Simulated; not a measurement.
Ge

Input

```
crystal:
  lattice:
    - [1.4258553062, -2.6223709723, 0.0]
    - [1.4258553062, 2.6223709723, 0.0]
    - [0.0, 0.0, 2.5031330195]
  atoms:
    - { symbol: Ge, position: [0.5, 0.5, 0.0] }
basis:
  ecutwfc: 500
kpoints:
  mp_grid: { grid: [28, 28, 24] }
hamiltonian:
  xc: r2scan
scf:
  occupations: { method: gaussian, width: 0.15 }
output:
  forces: true
  stress: true
  eigenvalues: true
  write_density: true
  write_potential: true
  elf: true
  volumetric_format: npy
```

Launched as:

```sh
dft run input.yaml --threads 1 --pin off --max-ram 2560MiB --backend cpu --events-out ev --progress --plain --runs-dir out
```

Below, planes, directions and counts refer to the conventional cell (a = 2.85 Å, b = 5.24 Å, c = 2.50 Å, α = 90.00°, β = 90.00°, γ = 90.00°).

Space group Cmmm; a cell that goes back to a database of computed crystals (as listed there, or changed since), not necessarily the ambient phase.

Method: DFT r2SCAN, scalar-relativistic, plane waves, PAW.

**Predict the valence pseudo-density and electron localisation function between the atoms.**

Ge–Ge (2.50 Å): the density is about 0.44 e/Å³ at the midpoint; the ELF peaks at about 0.70 between the atoms.

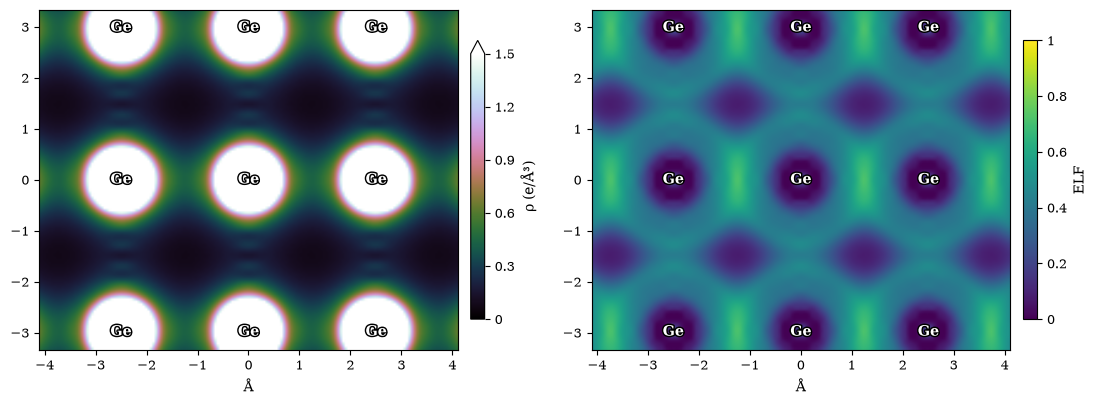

Computed valence pseudo-density and electron localisation function on the (11̄0) plane of the conventional cell, in this order. 

Core electrons are frozen (PAW), and the valence fields are smoothed inside the atomic spheres.

Timing: the r2SCAN single point behind this needed 69 s on one thread of Intel Xeon at 2.7 GHz, with a peak memory of 1 GiB. The host was shared, so the time is rough. The program was a development build.
